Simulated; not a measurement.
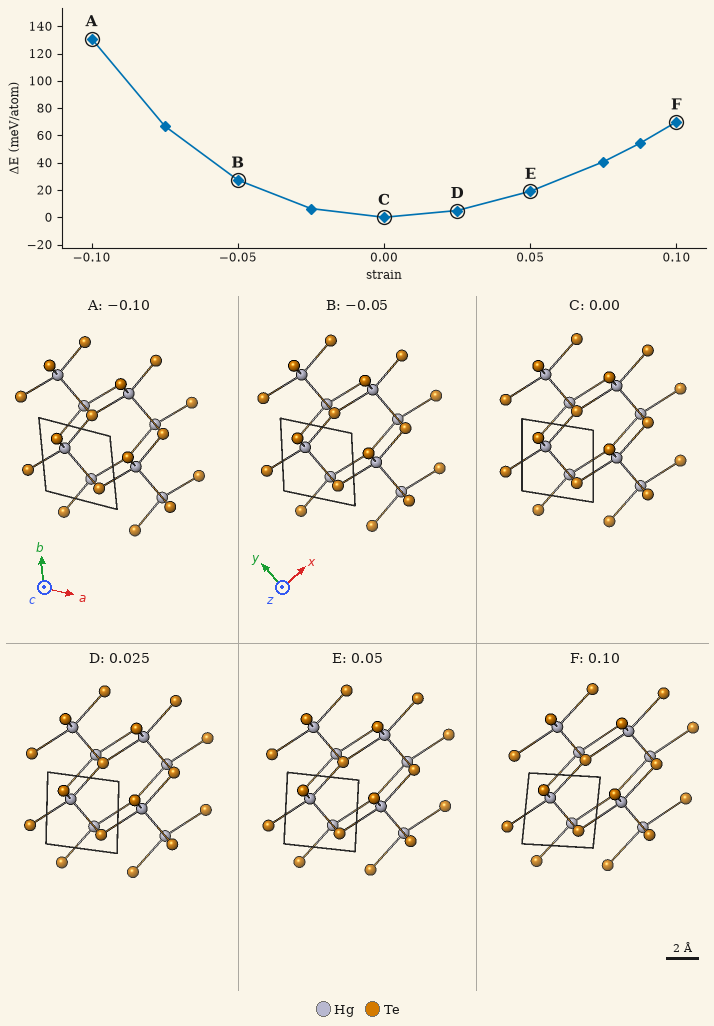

A scan of crystalline HgTe (Cmcm): the cell is strained along x and oppositely along y, with the atoms kept at their fractional coordinates. x, y and z are the Cartesian axes of the input. The lettered frames are marked on the plot. The picture is a ball-and-stick view of the cell of the calculation, repeated 2 × 2 × 1 with one cell outlined, seen along the c axis.

Method: DFT PBE, scalar-relativistic, plane waves, PAW. (plane-wave cutoff 420 eV; k-point mesh 10 × 10 × 8; occupations gaussian; smearing width 0.15 eV; no spin polarisation). Energies (free energies at the smearing named) are counted from the relaxed crystal.

### What does the scan show?

The lowest computed point lies at the strain 0.00 (0.0 meV/atom). The distortion keeps the space group Cmcm. At the strain −0.10 the cell of the drawing goes a 4.572 → 4.666 Å, b 4.572 → 4.666 Å, γ 99.1° → 110.2°.

The computed points:

```csv
strain,ΔE (meV/atom)
−0.1000,130.9
−0.0750,66.9
−0.0500,27.3
−0.0250,6.4
0.0000,0.0
0.0250,5.0
0.0500,19.0
0.0750,40.7
0.0875,54.2
0.1000,69.9
```

Time and hardware: 10 of the runs behind this (PBE single point; inputs of 4 atoms) took 9.6 to 17 s of wall time each (median 12 s), on one thread of AMD EPYC 9R45 (Zen 5). The hosts were shared, so the times are rough. The program was a development build.
